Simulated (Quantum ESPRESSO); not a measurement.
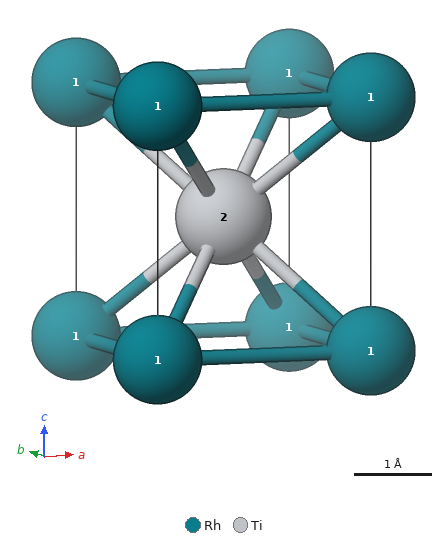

*The structure as given in the input (ball-and-stick view of the cell of the calculation, seen slightly off an axis; atoms are numbered from 1 in the order of the input). An atom can appear more than once, as a periodic image.*

TiRh: geometry relaxation

TiRh (Cmmm, 2 atoms in the cell), computed with Kohn-Sham DFT of a periodic cell, PBEsol, GBRV 1.5 PBEsol, no spin polarisation (Quantum ESPRESSO 7.5).

The structure derives from an entry of the Crystallography Open Database.

Input file
```
&CONTROL
  calculation = 'relax'
  prefix = 'pwscf'
  outdir = './tmp'
  pseudo_dir = './pseudo'
  tprnfor = .true.
  tstress = .true.
  disk_io = 'low'
  nstep = 40
  forc_conv_thr = 0.0004
  etot_conv_thr = 1d-05
/
&SYSTEM
  ibrav = 0
  nat = 2
  ntyp = 2
  ecutwfc = 45
  ecutrho = 360
  nbnd = 21
  occupations = 'smearing'
  smearing = 'fd'
  degauss = 0.00367493
/
&ELECTRONS
  conv_thr = 4d-10
  electron_maxstep = 120
  mixing_beta = 0.5
/
&IONS
  ion_dynamics = 'bfgs'
/
ATOMIC_SPECIES
Rh   102.9055 rh_pbesol_v1.4.uspp.F.UPF
Ti    47.8670 ti_pbesol_v1.4.uspp.F.UPF
CELL_PARAMETERS bohr
   5.6465016604   -0.0282325083    0.0000000000
  -0.0282325083    5.6465016604    0.0000000000
   0.0000000000    0.0000000000    6.3305825175
ATOMIC_POSITIONS bohr
Rh     0.0000000000    0.0000000000    0.0000000000
Ti     2.8091345760    2.8091345760    3.1652912587
K_POINTS automatic
9 9 8 0 0 0
```

Run on 2 threads of Arm Neoverse V2, 24 GiB of memory available, shared host.

Run as:
```bash
OMP_NUM_THREADS=1 mpirun -n 2 pw.x -nk 2 -in pw.in > pw.out
```

Log
```
This program is part of the open-source Quantum ESPRESSO suite
     for quantum simulation of materials; please cite
         "P. Giannozzi et al., J. Phys.:Condens. Matter 21 395502 (2009);
         "P. Giannozzi et al., J. Phys.:Condens. Matter 29 465901 (2017);
         "P. Giannozzi et al., J. Chem. Phys. 152 154105 (2020);
          URL
     in publications or presentations arising from this work. More details at

     Message from routine setup:
     using ibrav=0 with symmetry is DISCOURAGED, use correct ibrav instead

     K-points division:     npool     =       2
     Subspace diagonalization in iterative solution of the eigenvalue problem:
     a serial algorithm will be used

     G-vector sticks info
     --------------------
     sticks:   dense  smooth     PW     G-vecs:    dense   smooth      PW
     Sum         911     457    145                23201     8211    1487

     Using Slab Decomposition

     bravais-lattice index     =            0
     lattice parameter (alat)  =       5.6466  a.u.
     unit-cell volume          =     201.8328 (a.u.)^3
     number of atoms/cell      =            2
     number of atomic types    =            2
     number of electrons       =        27.00
     number of Kohn-Sham states=           21
     kinetic-energy cutoff     =      45.0000  Ry
     charge density cutoff     =     360.0000  Ry
     scf convergence threshold =      4.0E-10
     mixing beta               =       0.5000
     number of iterations used =            8  plain     mixing
     energy convergence thresh.=      1.0E-05
     force convergence thresh. =      4.0E-04
     Exchange-correlation= SLA  PW   PSX  PSC
                           (   1   4  10   8   0   0   0)
     nstep                     =           40

     celldm(1)=   5.646572  celldm(2)=   0.000000  celldm(3)=   0.000000
     celldm(4)=   0.000000  celldm(5)=   0.000000  celldm(6)=   0.000000

     crystal axes: (cart. coord. in units of alat)
               a(1) = (   0.999988  -0.005000   0.000000 )
               a(2) = (  -0.005000   0.999988   0.000000 )
               a(3) = (   0.000000   0.000000   1.121137 )

     reciprocal axes: (cart. coord. in units 2 pi/alat)
               b(1) = (  1.000038  0.005000 -0.000000 )
               b(2) = (  0.005000  1.000038 -0.000000 )
               b(3) = ( -0.000000 -0.000000  0.891951 )

     PseudoPot. # 1 for Rh read from file:
     rh_pbesol_v1.4.uspp.F.UPF
     Pseudo is Ultrasoft + core correction, Zval = 15.0
     Generated by new atomic code, or converted to UPF format
     Using radial grid of  969 points,  7 beta functions with:
                l(1) =   0
                l(2) =   0
                l(3) =   1
                l(4) =   1
                l(5) =   2
                l(6) =   2
                l(7) =   2
     Q(r) pseudized with  8 coefficients,  rinner =    1.200   1.200   1.200
                                                       1.200   1.200

     PseudoPot. # 2 for Ti read from file:
     ti_pbesol_v1.4.uspp.F.UPF
     Pseudo is Ultrasoft + core correction, Zval = 12.0
     Generated by new atomic code, or converted to UPF format
     Using radial grid of  851 points,  6 beta functions with:
                l(1) =   0
                l(2) =   0
                l(3) =   1
                l(4) =   1
                l(5) =   2
                l(6) =   2
     Q(r) pseudized with  6 coefficients,  rinner =    1.000   1.000   1.000
                                                       1.000   1.000

     atomic species   valence    mass     pseudopotential
     Rh               15.00   102.90550     Rh( 1.00)
     Ti               12.00    47.86700     Ti( 1.00)

      8 Sym. Ops., with inversion, found

   Cartesian axes

     site n.     atom                  positions (alat units)
         1        Rh     tau(   1) = (   0.0000000   0.0000000   0.0000000  )
         2        Ti     tau(   2) = (   0.4974938   0.4974938   0.5605686  )

     number of k points=   125  Fermi-Dirac smearing, width (Ry)=  0.0037

     Number of k-points >= 100: set verbosity='high' to print them.

     Dense  grid:    23201 G-vectors     FFT dimensions: (  36,  36,  40)

     Smooth grid:     8211 G-vectors     FFT dimensions: (  25,  25,  27)

     Check: negative core charge=   -0.000007

     Initial potential from superposition of free atoms

     starting charge      25.4999, renormalised to      27.0000

     negative rho (up, down):  5.685E-02 0.000E+00
     Starting wfcs are   22 randomized atomic wfcs

     Self-consistent Calculation

     iteration #  1     ecut=    45.00 Ry     beta= 0.50
     Davidson diagonalization with overlap
     ethr =  1.00E-02,  avg # of iterations =  2.6

     negative rho (up, down):  6.201E-02 0.000E+00

     total energy              =    -285.73456626 Ry
     estimated scf accuracy    <       8.26876239 Ry

     iteration #  2     ecut=    45.00 Ry     beta= 0.50
     Davidson diagonalization with overlap
     ethr =  1.00E-02,  avg # of iterations =  2.7

     negative rho (up, down):  6.018E-02 0.000E+00

     total energy              =    -290.21239250 Ry
     estimated scf accuracy    <      13.53518137 Ry

     iteration #  3     ecut=    45.00 Ry     beta= 0.50
     Davidson diagonalization with overlap
     ethr =  1.00E-02,  avg # of iterations =  2.0

     negative rho (up, down):  5.933E-02 0.000E+00

     total energy              =    -290.66484556 Ry
     estimated scf accuracy    <       2.89013177 Ry

     iteration #  4     ecut=    45.00 Ry     beta= 0.50
     Davidson diagonalization with overlap
     ethr =  1.00E-02,  avg # of iterations =  1.0

     negative rho (up, down):  5.685E-02 0.000E+00

     total energy              =    -290.13189858 Ry
     estimated scf accuracy    <       1.70586818 Ry

     iteration #  5     ecut=    45.00 Ry     beta= 0.50
     Davidson diagonalization with overlap
     ethr =  6.32E-03,  avg # of iterations =  1.7

     negative rho (up, down):  5.720E-02 0.000E+00

     total energy              =    -290.36606528 Ry
     estimated scf accuracy    <       0.40242085 Ry

     iteration #  6     ecut=    45.00 Ry     beta= 0.50
     Davidson diagonalization with overlap
     ethr =  1.49E-03,  avg # of iterations =  1.3

     negative rho (up, down):  5.692E-02 0.000E+00

     total energy              =    -290.41372544 Ry
     estimated scf accuracy    <       0.01163353 Ry

     iteration #  7     ecut=    45.00 Ry     beta= 0.50
     Davidson diagonalization with overlap
     ethr =  4.31E-05,  avg # of iterations =  3.0

     negative rho (up, down):  5.654E-02 0.000E+00

     total energy              =    -290.41548172 Ry
     estimated scf accuracy    <       0.00150523 Ry

     iteration #  8     ecut=    45.00 Ry     beta= 0.50
     Davidson diagonalization with overlap
     ethr =  5.57E-06,  avg # of iterations =  2.2

     negative rho (up, down):  5.656E-02 0.000E+00

     total energy              =    -290.41542539 Ry
     estimated scf accuracy    <       0.00050641 Ry

     iteration #  9     ecut=    45.00 Ry     beta= 0.50
     Davidson diagonalization with overlap
     ethr =  1.88E-06,  avg # of iterations =  1.6

     negative rho (up, down):  5.652E-02 0.000E+00

     total energy              =    -290.41541046 Ry
     estimated scf accuracy    <       0.00024816 Ry

     iteration # 10     ecut=    45.00 Ry     beta= 0.50
     Davidson diagonalization with overlap
     ethr =  9.19E-07,  avg # of iterations =  1.2

     negative rho (up, down):  5.653E-02 0.000E+00

     total energy              =    -290.41543748 Ry
     estimated scf accuracy    <       0.00002024 Ry

     iteration # 11     ecut=    45.00 Ry     beta= 0.50
     Davidson diagonalization with overlap
     ethr =  7.50E-08,  avg # of iterations =  1.5

     negative rho (up, down):  5.653E-02 0.000E+00

     total energy              =    -290.41544032 Ry
     estimated scf accuracy    <       0.00001029 Ry

     iteration # 12     ecut=    45.00 Ry     beta= 0.50
     Davidson diagonalization with overlap
     ethr =  3.81E-08,  avg # of iterations =  1.2

     negative rho (up, down):  5.653E-02 0.000E+00

     total energy              =    -290.41544162 Ry
     estimated scf accuracy    <       0.00000047 Ry

     iteration # 13     ecut=    45.00 Ry     beta= 0.50
     Davidson diagonalization with overlap
     ethr =  1.75E-09,  avg # of iterations =  1.8

     negative rho (up, down):  5.653E-02 0.000E+00

     End of self-consistent calculation

     Number of k-points >= 100: set verbosity='high' to print the bands.

     the Fermi energy is    17.8622 ev

!    total energy              =    -290.41544168 Ry
     estimated scf accuracy    <          2.4E-10 Ry
     smearing contrib. (-TS)   =      -0.00151534 Ry
     internal energy E=F+TS    =    -290.41392634 Ry

     The total energy is F=E-TS. E is the sum of the following terms:
     one-electron contribution =     -64.62273529 Ry
     hartree contribution      =      49.52376697 Ry
     xc contribution           =     -47.66055459 Ry
     ewald contribution        =    -227.65440344 Ry

     convergence has been achieved in  13 iterations

     negative rho (up, down):  5.653E-02 0.000E+00

     Forces acting on atoms (cartesian axes, Ry/au):

     atom    1 type  1   force =     0.00000000    0.00000000    0.00000000
     atom    2 type  2   force =     0.00000000    0.00000000    0.00000000

     Total force =     0.000000     Total SCF correction =     0.000000

     Computing stress (Cartesian axis) and pressure

     negative rho (up, down):  5.653E-02 0.000E+00
          total   stress  (Ry/bohr**3)                   (kbar)     P=      -66.86
  -0.00052096   0.00002610   0.00000000          -76.64        3.84        0.00
   0.00002610  -0.00052096   0.00000000            3.84      -76.64        0.00
   0.00000000   0.00000000  -0.00032162            0.00        0.00      -47.31

     BFGS Geometry Optimization
     Energy error            =      0.0E+00 Ry
     Gradient error          =      0.0E+00 Ry/Bohr

     bfgs converged in   1 scf cycles and   0 bfgs steps
     (criteria: energy <  1.0E-05 Ry, force <  4.0E-04 Ry/Bohr)

     End of BFGS Geometry Optimization

     Final energy             =    -290.4154416811 Ry
Begin final coordinates

ATOMIC_POSITIONS (bohr)
Rh               0.0000000000        0.0000000000        0.0000000000
Ti               2.8091345760        2.8091345760        3.1652912587
End final coordinates

=------------------------------------------------------------------------------=
   JOB DONE.
=------------------------------------------------------------------------------=
```

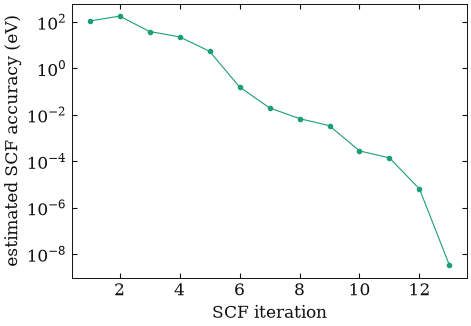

*Convergence of the self-consistent field: estimated SCF accuracy against the iteration.*

The field takes 13 iterations in all.

Results in brief

```csv
quantity,value
outcome,converged
space group (tolerance 0.01 Å),Cmmm (65)
electrons treated,27
free energy,−3951.3034 eV
Fermi energy,17.862 eV
gap on the k-point mesh,none (metallic)
pressure,−6.69 GPa
final volume,29.91 Å³
largest force (length of the vector),under 0.001 eV/Å
wall time,22 s (CPU time 43 s)
peak memory,0.3 GiB
```

Notes

Notes on the run: negative rho. The cell is under a tension of 6.7 GPa at this level, so it is not at its volume of zero pressure.
